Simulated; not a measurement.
# Energy of GaAs along an even scaling of the cell

System: GaAs (F-43m, 2 atoms in the cell).
Method: Kohn-Sham DFT of a periodic cell, CAM-B3LYP, built-in PAW, no spin polarisation.

The 7 runs differ only in the geometry, by an even scaling of the cell at fixed fractional positions. The structure derives from an entry of the Crystallography Open Database.

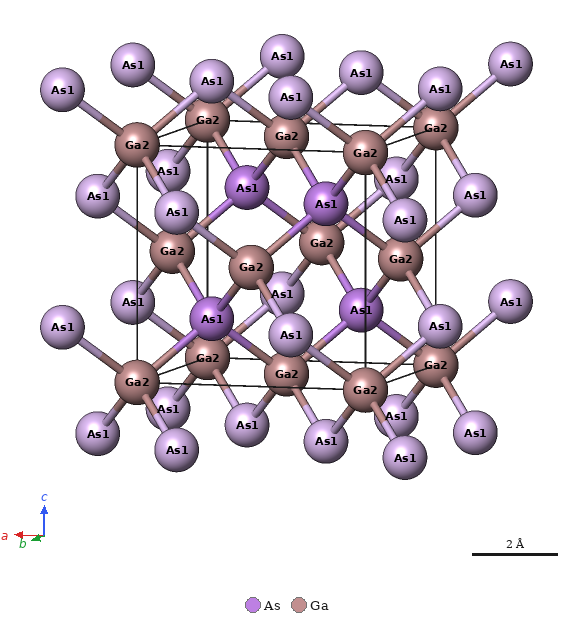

Figure 1. The structure of run 4 (ball-and-stick view of the cell 4 times as large as that of the calculation, set on its symmetry axes, seen at an oblique angle; neighbours outside the cell are drawn fainter; atoms are numbered from 1 in the order of the input).

### Input of run 4
```yaml
crystal:
  lattice:
    - [0.0, 2.82685, 2.82685]
    - [2.82685, 0.0, 2.82685]
    - [2.82685, 2.82685, 0.0]
  atoms:
    - { symbol: As, position: [0.75, 0.75, 0.75] }
    - { symbol: Ga, position: [0.0, 0.0, 0.0] }
hamiltonian:
  xc: cam_b3lyp
  pseudopotentials: { kind: paw }
kpoints:
  mp_grid: { grid: [4, 4, 4] }
scf:
  occupations: { method: fermi_dirac, width: 0.05 }
output:
  forces: true
  stress: true
  eigenvalues: true
```

Command:
```bash
dft run input.yaml --threads 2 --pin off --max-ram 5632MiB --backend cpu --events-out ev --progress --plain --runs-dir out
```

Lattice vectors (Å) and fractional positions of run 4:
```
   0.000000    2.826850    2.826850
   2.826850    0.000000    2.826850
   2.826850    2.826850    0.000000
As  0.750000  0.750000  0.750000
Ga  0.000000  0.000000  0.000000
```

Run 2 differs from it as follows:
```diff
-    - [0.0, 2.82685, 2.82685]
-    - [2.82685, 0.0, 2.82685]
-    - [2.82685, 2.82685, 0.0]
+    - [0.0, 2.7886446409, 2.7886446409]
+    - [2.7886446409, 0.0, 2.7886446409]
+    - [2.7886446409, 2.7886446409, 0.0]
```

### Results, with one run withheld

```csv
run,volume per atom (Å³),"free energy per atom, from the lowest run given (meV)",pressure (GPa),gap on the mesh (eV)
1,21.234,32.12,6.76,4.46
2,21.686,?,?,?
3,22.138,5.80,2.72,4.05
4,22.590,0.55,1.00,3.85
5,23.041,0.00,−0.54,3.65
6,23.493,3.49,−1.93,3.46
7,23.945,10.68,−3.17,3.28
```

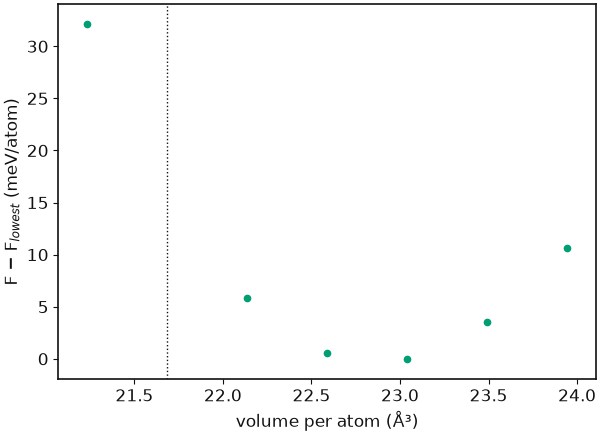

Figure 2. Free energy per atom of the runs given; the dotted line marks run 2.

Fit the runs given and predict run 2.

A cubic polynomial in V^(−2/3) (the Birch–Murnaghan form), fitted to the 6 runs given, misses them by at most 0.04 meV per atom. With x = V^(−2/3) − 0.12469 Å⁻², it reads F = −0.0065416 + 964.5 x + 8.0373e+05 x² + 1.6626e+06 x³ (meV per atom). At run 2 it gives 16.09 meV per atom, and the run itself gives 16.10. The slope of the fit gives a pressure −dF/dV of 4.63 GPa there, and the run prints 4.63 GPa. The fit has its minimum at 22.877 Å³ per atom, where V d²F/dV² gives 76.8 GPa: the bulk modulus at this level, since symmetry fixes the shape and the positions. The gap on the mesh goes, without turning, from 4.46 eV in run 1 to 3.28 eV in run 7; run 2 has 4.25 eV. These are gaps of this functional on this mesh, which can miss the band edges; they aren't the measured gap.

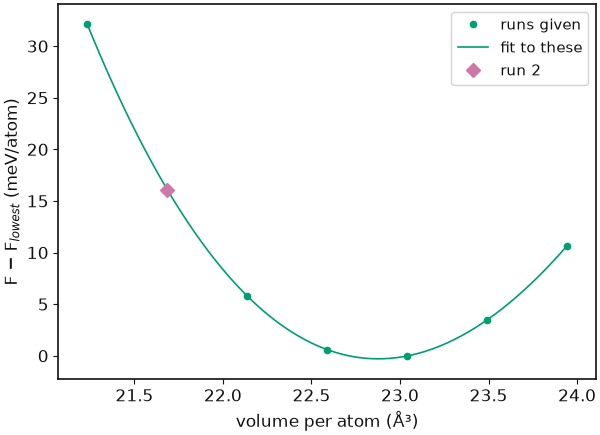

Figure 3. The fit and the withheld run.

### Output, shortened to warnings, some set-up lines, iterations and results (run 2)
```
Warning: output.stress: scf.convergence.dr2_threshold = 1e-7 eV (the SCF's general default) is looser than the 2e-10 eV advised for a printed stress (1e-10 eV for each atom of the cell: 2). What an SCF threshold leaves in a stress goes as its square root, and in the free energy as the threshold itself, and one threshold admits the most on a small cell: of the crystals measured, under no hybrid …
Warning: output.stress: scf.exx.energy_threshold = 1e-6 eV is looser than the 2e-8 eV advised for a stress under a hybrid functional (1e-8 eV for each atom of the cell: 2). Every SCF of the exchange loop can meet its threshold on dr2 while the loop round them stops early: no threshold on dr2 bounds what that leaves in the stress. Set scf.exx.energy_threshold to 2e-8 eV or tighter. The threshold …
Basis set: ecut = 420 eV, 869 PW (Γ), exchange–correlation on 54×54×54 points (8 copies of the dense FFT grid, shifted against one another)
Symmetry: 24 space group operations
k-points: 8 of 64 (time reversal used)
Initial density: superposition of atomic densities (neutral atoms: chi_scale 0, normalization atom), corrected by the library's trained network
[...]
SCF iter   1: F=—  HF=-8673.729380 eV  |F-HF|=—  |Δ(HF+E_count)|=         —  Δρ=5.99e-3  dr2=2.29e-2  ethr=1.77e-3  ⟨swp⟩=5.8  Hψ=581  notcnv=0
SCF iter   2: F=—  HF=-8673.720943 eV  |F-HF|=—  |Δ(HF+E_count)|=   8.44e-3  Δρ=1.91e-3  dr2=1.55e-3  ethr=5.69e-6  ⟨swp⟩=3.8  Hψ=639  notcnv=0
SCF iter   3: F=—  HF=-8673.720285 eV  |F-HF|=—  |Δ(HF+E_count)|=   6.58e-4  Δρ=4.41e-4  dr2=9.62e-5  ethr=5.52e-6  ⟨swp⟩=3.0  Hψ=314  notcnv=0
SCF iter   4: F=-8673.720269 eV  HF=-8673.720271 eV  |F-HF|=1.19e-6  |Δ(HF+E_count)|=   1.44e-5  Δρ=1.64e-4  dr2=5.79e-6  ethr=3.44e-7  ⟨swp⟩=4.0  Hψ=355  notcnv=0
SCF 1 stopped early in 4 iterations: F = -8673.720269 eV  dr2 = 5.79e-6
[... 11 lines ...]
SCF iter   5: F=-8662.680826 eV  HF=-8662.680826 eV  |F-HF|=1.96e-9  |Δ(HF+E_count)|=   1.82e-8  Δρ=1.41e-6  dr2=1.33e-9  ethr=1.07e-10  ⟨swp⟩=3.0  Hψ=343  notcnv=0
SCF 3 converged in 5 iterations: F = -8662.680826 eV  dr2 = 1.33e-9
SCF iter   1: F=—  HF=-8662.680827 eV  |F-HF|=—  |Δ(HF+E_count)|=         —  Δρ=2.75e-6  dr2=2.26e-9  ethr=5.72e-9  ⟨swp⟩=3.1  Hψ=306  notcnv=0
SCF iter   2: F=-8662.680827 eV  HF=-8662.680827 eV  |F-HF|=5.09e-10  |Δ(HF+E_count)|=   1.26e-8  Δρ=2.50e-6  dr2=1.31e-9  ethr=6.32e-12  ⟨swp⟩=4.0  Hψ=465  notcnv=0
SCF 4 converged in 2 iterations: F = -8662.680827 eV  dr2 = 1.31e-9
  Residual-converged pass: ⟨swp⟩=2.0  Hψ=177  notcnv=0  max |occ|·‖R‖ = 2.4e-6 eV (tolerance 2.4e-6 eV)  dr2=1.31e-9  dr2_onsite=3.04e-10  max |Δocc| = 0.0e0
hybrid outer 3: dexx = +6.969e-9 eV, tail = 3.62e-9 eV, Δε = 2.15e-4 eV (about 4.88e-5 eV left of the loop's levels), ΔF = 3.70e-17 eV/Å (tail 3.37e-17)
hybrid SCF converged: 3 outer / 13 inner (+4 warm-up), last move |dexx| = 6.97e-9 eV, tail = 3.62e-9 eV
Stability not checked: this state was not tested for a lower state beside it, because the functional holds exact exchange (a hybrid, or Hartree-Fock), whose exchange loop this test does not read (fock_operator; see scf.lower_state_search)
Free energy (F): -8662.680827 eV
Frozen-core exchange: fock
Harris-Foulkes:  -8662.680827 eV  (|F-HF|=5.09e-10)
Internal energy: -8662.680827 eV  (E = F + TS)
E sigma→0 (E₀):  -8662.680827 eV
Fermi energy:    9.382356 eV
--- Per-component energies (eV) ---
  E_band       = -417.254717
  E_kinetic    = 220.960464
  E_local      = -3858.620037  (includes V_loc(G=0)·N_el)
  E_nonlocal   = -251.083894
  E_hartree    = 1960.467741
  E_xc         = -94.608902
  E_vxc        = -89.835326  (∫ρ·V_xc dr)
  E_exx        = -151.329532  (= α·E_x^exact, valence–valence)
  E_paw        = -3753.016889  (= ΣΔE_a)
  E_vpaw       = -56.950607  (= ΣTr[D̂ρ^β])
  E_aug_tail   = -0.000122  (compensation charges beyond the density's cutoff)
  E_ewald      = -2735.701255
  E_core_change = 0.251599  (= ΣΔE_core)
  E_smearing   = -0.000000  (= −TS)
  E_closure    = 0.000000  (closes the sum)
  Σ components = -8662.680827   (vs F -8662.680827, Δ=0.00e0)
--- Forces (eV/Å), atoms counted from 1 ---
  atom   1  As    -0.00000000     0.00000000    -0.00000000
  atom   2  Ga    -0.00000000     0.00000000    -0.00000000
  max |Σ_I F_I| component: 2.54e-16 eV/Å
--- Stress (GPa, compression-positive) ---
        4.630604      -0.000000      -0.000000
       -0.000000       4.630604       0.000000
       -0.000000       0.000000       4.630604
  P = ⅓ Tr σ = 4.6306 GPa (46.306 kbar)
```

Warnings of the run: the exchange loop's threshold is looser than advised for the stress; the SCF threshold is looser than advised for the printed stress. Points of doubt noted for this run: forces on files of another functional.

Cost: 7 timed runs behind this (CAM-B3LYP single point; inputs of 2 atoms) took 21 to 25 s of wall time each (median 22 s), on 2 threads of Intel Xeon Platinum 8175M (Skylake/Cascade Lake). The hosts were shared, and the program was a development build.
